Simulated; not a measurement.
Hf$_{8}$HO$_{16}$ (cell with a defect)

Input file:

```
crystal:
  lattice:
    - [-4.2678164926, 0.0, -5.2715617563]
    - [5.1609167906, 5.2121152801, -0.0053389574]
    - [5.1609167906, -5.2121152801, -0.0053389574]
  atoms:
    - { symbol: Hf, position: [0.2916270117, 0.0122122638, 0.5551490437] }
    - { symbol: Hf, position: [0.2916270117, 0.5122122638, 0.0551490437] }
    - { symbol: Hf, position: [0.2083729883, 0.4448509563, 0.4877877362] }
    - { symbol: Hf, position: [0.2083729883, 0.9448509563, 0.9877877362] }
    - { symbol: Hf, position: [0.7083729883, 0.4877877362, 0.9448509563] }
    - { symbol: Hf, position: [0.7083729883, 0.9877877362, 0.4448509563] }
    - { symbol: Hf, position: [0.7842726584, 0.0429538696, 0.0171592757], spin: 0.167 }
    - { symbol: Hf, position: [0.7916270117, 0.5551490437, 0.5122122638] }
    - { symbol: O, position: [0.0233531331, 0.1076614915, 0.3648748622] }
    - { symbol: O, position: [0.0233531331, 0.6076614915, 0.8648748622] }
    - { symbol: O, position: [0.4766468669, 0.1351251378, 0.8923385085] }
    - { symbol: O, position: [0.4766468669, 0.6351251378, 0.3923385085] }
    - { symbol: O, position: [0.9766468669, 0.3923385085, 0.1351251378] }
    - { symbol: O, position: [0.9766468669, 0.8923385085, 0.6351251378] }
    - { symbol: O, position: [0.5233531331, 0.3648748622, 0.6076614915] }
    - { symbol: O, position: [0.5173040531, 0.8605065501, 0.1096331159], spin: 0.167 }
    - { symbol: O, position: [0.6483876112, 0.0089415714, 0.6954217561], spin: 0.167 }
    - { symbol: O, position: [0.6515820661, 0.5236752837, 0.195027379] }
    - { symbol: O, position: [0.8484179339, 0.804972621, 0.9763247163] }
    - { symbol: O, position: [0.8484179339, 0.304972621, 0.4763247163] }
    - { symbol: O, position: [0.3507561094, 0.4807923809, 0.8036833173], spin: 0.167 }
    - { symbol: O, position: [0.3484179339, 0.9763247163, 0.304972621] }
    - { symbol: O, position: [0.1647282044, 0.7021935245, 0.520911297], spin: 0.167 }
    - { symbol: O, position: [0.1515820661, 0.195027379, 0.0236752837] }
    - { symbol: H, position: [0.4699340771, 0.8131986739, 0.8209307875], spin: 0.167 }
  host:
    lattice:
      - [5.1609167906, 0.0, -0.0053389574]
      - [0.0, 5.2121152801, 0.0]
      - [-0.893100298, 0.0, 5.2769007137]
    atoms:
      - { symbol: Hf, position: [0.2757342958, 0.4570632201, 0.7083729883] }
      - { symbol: Hf, position: [0.7242657042, 0.9570632201, 0.7916270117] }
      - { symbol: Hf, position: [0.7242657042, 0.5429367799, 0.2916270117] }
      - { symbol: Hf, position: [0.2757342958, 0.0429367799, 0.2083729883] }
      - { symbol: O, position: [0.4491832205, 0.7427866293, 0.9766468669] }
      - { symbol: O, position: [0.5508167795, 0.2427866293, 0.5233531331] }
      - { symbol: O, position: [0.5508167795, 0.2572133707, 0.0233531331] }
      - { symbol: O, position: [0.4491832205, 0.7572133707, 0.4766468669] }
      - { symbol: O, position: [0.0671205966, 0.3286479047, 0.3484179339] }
      - { symbol: O, position: [0.9328794034, 0.8286479047, 0.1515820661] }
      - { symbol: O, position: [0.9328794034, 0.6713520953, 0.6515820661] }
      - { symbol: O, position: [0.0671205966, 0.1713520953, 0.8484179339] }
basis:
  ecutwfc: 420
  xc_grid: 2
kpoints:
  mp_grid: { grid: [2, 2, 2], shift: [0.5, 0.5, 0.5] }
hamiltonian:
  xc: pbe
scf:
  occupations: { method: gaussian, width: 0.02 }
  lower_state_search: "off"
output:
  forces: true
  stress: false
  eigenvalues: true
  populations: true
  charged_corrections:
    defect_position: [0.45833333, 0.8125, 0.8125]
    epsilon: [[21.7109, 0.0, 1.5798], [0.0, 19.8712, 0.0], [1.5798, 0.0, 16.4012]]
  write_density: true
  write_potential: true
  elf: true
  volumetric_format: npy
magnetization:
  spin_polarized: true
relax:
  adjacent_minimum: "off"
  f_tol: 0.03
  max_steps: 40
```

Run with:

```sh
dft run input.yaml --threads 8 --pin off --max-ram 16384MiB --backend cpu --events-out ev --progress --plain --runs-dir out
```

The fields are those of the run's last geometry, not of the input's.

Spin-polarised.

Level of theory: DFT PBE, scalar-relativistic, plane waves, PAW.

The density is the valence pseudo-density of a PAW calculation; it isn't the true density close to the nuclei.

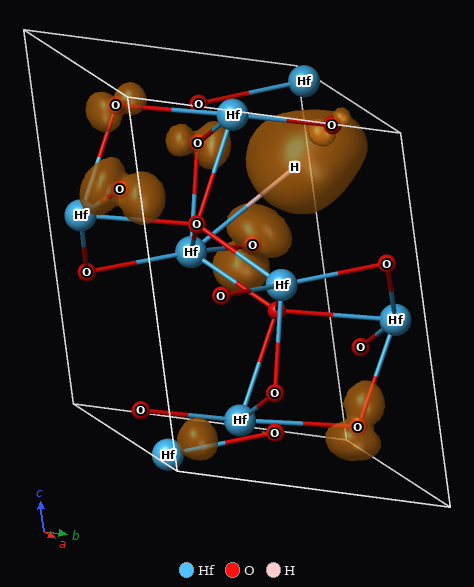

Figure 1. Isosurface of the spin density (up minus down) at +0.02 e/Å³ (orange), seen slightly off an axis. Sticks mark near contacts.

### Describe the spin distribution.

The largest spin moments sit on H: +0.4 μB in one cell of 25 atoms, with smaller moments on O (up to +0.11 μB): with much of the spin spread outside that site. The cell of the calculation (25 atoms) carries 1.0 μB of net spin moment.

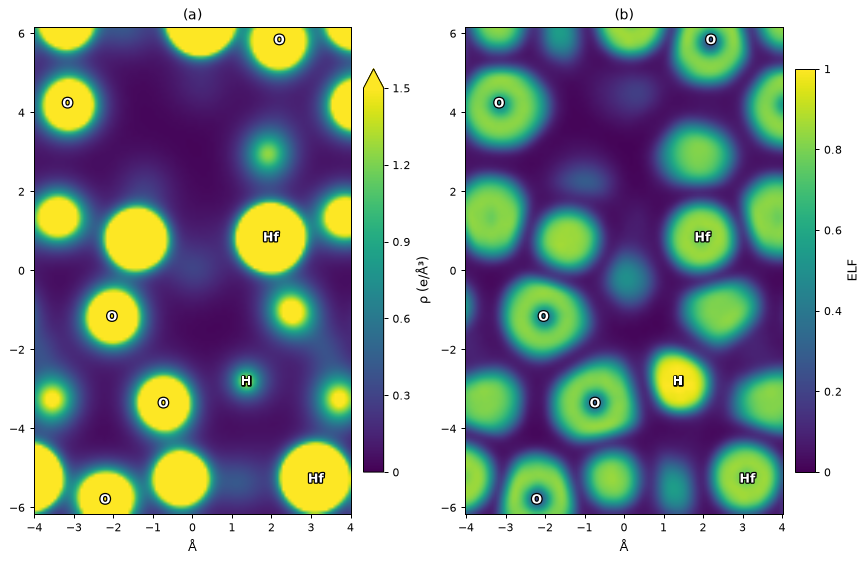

Figure 2. (a) valence pseudo-density; (b) ELF on the (101) plane of the calculation cell.

### Read the bonding off the picture.

- The plane passes through Hf, O and H nuclei.
- Atoms just off the plane (Hf, 0.4 Å away and O, 0.5 Å away) can leave unmarked features too.
- Between the atoms the lowest density in this plane is 0.02 e/Å³.
- The features right at Hf lie inside the PAW spheres, where the map follows smoothed inner orbitals and isn't to be read closely.

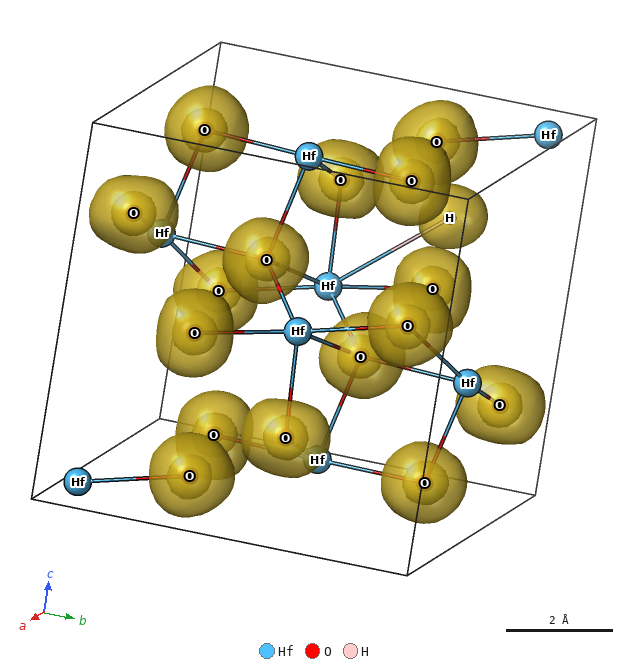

Figure 3. Isosurface of the electron localisation function at 0.75 (yellow), seen slightly off an axis. Core shells and regions of very low density are left out. Sticks mark near contacts.

### Describe the localisation domains.

The ELF exceeds this value in one region around a hydrogen nucleus and 16 regions wrapped around O (the valence shell of each), counted in one cell of 25 atoms. Any copies at cell faces, edges or corners count once.


Hf–O (2.05 Å): the ELF peaks at about 0.85 in the valence shell of O, 0.6 Å from its nucleus, and drops to about 0.20 between the two atoms: no shared electron pair shows on this line. Hf–H (2.12 Å): the ELF climbs to about 1 towards the hydrogen.

### Does the calculation make it a metal, or give it a gap?

It is gapped, with a Kohn–Sham gap of 1.4 eV on the k-point mesh, an upper bound to the gap of this method.

Timing: the PBE relaxation behind this (25 atoms in its input) took 1.8 min on 8 threads of Arm Neoverse V2, with a peak memory of 2.1 GiB. The machine was shared with other jobs. The program was a development build.
